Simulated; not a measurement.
System: Ti, space group Im-3m (No. 229).

The given structure:
```cif
data_structure
_symmetry_space_group_name_H-M 'P 1'
_symmetry_Int_Tables_number 1
_cell_length_a 2.8423
_cell_length_b 2.8423
_cell_length_c 2.8423
_cell_angle_alpha 109.471
_cell_angle_beta 109.471
_cell_angle_gamma 109.471
_cell_volume 17.68
loop_
_atom_site_label
_atom_site_type_symbol
_atom_site_fract_x
_atom_site_fract_y
_atom_site_fract_z
_atom_site_occupancy
Ti1 Ti 0.00000 0.00000 0.00000 1
```

Calculation: volume and cell lengths of one structure relaxed by several density functionals; plane waves with PAW datasets, Γ-centred k mesh. All runs: no spin polarisation.

- occupations: Gaussian
- smearing width: 0.1 eV

The space group named is that of the starting cell.

What does the calculation give for the volume by functional? The cases: PBE; PBE+D3(BJ); PBEsol.

PBE+D3(BJ) gives 16.306 Å³/atom, PBEsol 16.540 Å³/atom and PBE 17.251 Å³/atom.

| functional | volume (Å³/atom) |
| --- | --- |
| PBE | 17.251 |
| PBE+D3(BJ) | 16.306 |
| PBEsol | 16.540 |

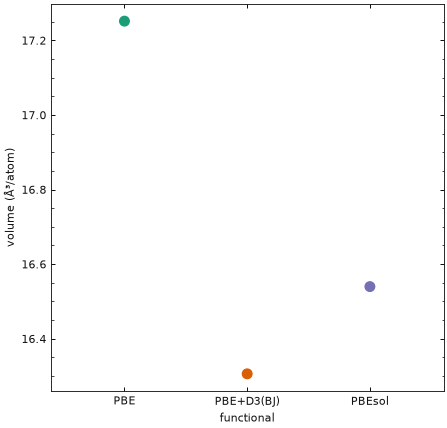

Wall times, where recorded: PBE cell relaxation, 6.7 s on 2 threads; PBE+D3(BJ) cell relaxation, 12 s on one thread; PBEsol cell relaxation, 12 s on one thread. They ran on Arm Neoverse V1. Each time covers all that its run computed. The hosts were shared, and the program was a development build.
